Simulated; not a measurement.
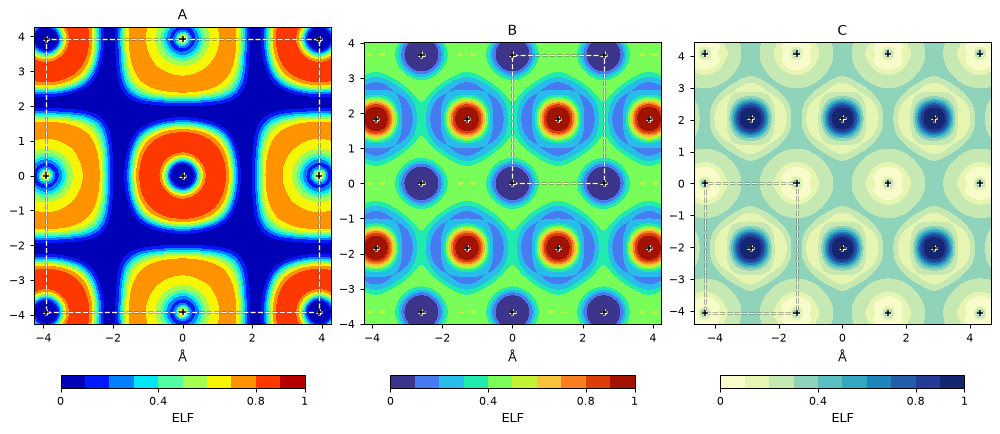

The electron localisation function of 3 systems, each on a plane through atoms (crosses mark nuclei in the plane).

Level of theory: DFT PBE, scalar-relativistic, plane waves, PAW.

System 1: BeCo, the (101) plane of the conventional cell. Space group Pm-3m; spin-polarised.

```cif
data_structure
_symmetry_space_group_name_H-M 'P 1'
_symmetry_Int_Tables_number 1
_cell_length_a 2.5928
_cell_length_b 2.5928
_cell_length_c 2.5928
_cell_angle_alpha 90.000
_cell_angle_beta 90.000
_cell_angle_gamma 90.000
_cell_volume 17.43
loop_
_atom_site_label
_atom_site_type_symbol
_atom_site_fract_x
_atom_site_fract_y
_atom_site_fract_z
_atom_site_occupancy
Be1 Be 0.00000 0.00000 0.00000 1
Co1 Co 0.50000 0.50000 0.50000 1
```

System 2: CsI, the (001) plane of the conventional cell. Space group Fm-3m; a cell that goes back to a database of computed crystals (as listed there, or changed since), not necessarily the ambient phase.

```
Cs I
1.0
     7.85468    0.00000    0.00000
     0.00000    7.85468    0.00000
     0.00000    0.00000    7.85468
Cs I
4 4
Cartesian
  0.0000 0.0000 0.0000
  3.9273 3.9273 0.0000
  3.9273 0.0000 3.9273
  0.0000 3.9273 3.9273
  3.9273 0.0000 0.0000
  0.0000 3.9273 0.0000
  0.0000 0.0000 3.9273
  3.9273 3.9273 3.9273
```

System 3: GaCo, the (101) plane of the conventional cell. Space group Pm-3m; spin-polarised.

Which map belongs to which system?

Panel A is system 2, CsI: the plane holds Cs and I. Cs–I (3.93 Å): the ELF peaks at about 0.80 in the valence shell of I, 1.3 Å from its nucleus, and drops to about 0.05 between the two atoms; an ionic contact with no shared pair. Panel B is system 1, BeCo: the plane holds Be and Co. Be–Co (2.25 Å): the ELF is about 0.30 at the midpoint (no shared electron pair shows on this line). Panel C is system 3, GaCo: the plane holds Ga and Co. Ga–Co (2.50 Å): the ELF is about 0.30 at the midpoint.

Time and hardware: 3 timed runs behind this (inputs of 2 atoms) needed 18 to 54 s of wall time each, on one thread of Arm Neoverse N1 or Arm Neoverse V2 (where recorded). Of these: PBE single point, 18 s; PBE cell relaxation, 54 s. Launch command: `dft run input.yaml --threads 1 --pin off --max-ram 2560MiB --backend cpu --events-out ev --progress --plain --runs-dir out`. This isn't a like-for-like benchmark. Some hosts were shared, so the times are rough. The program was a development build.
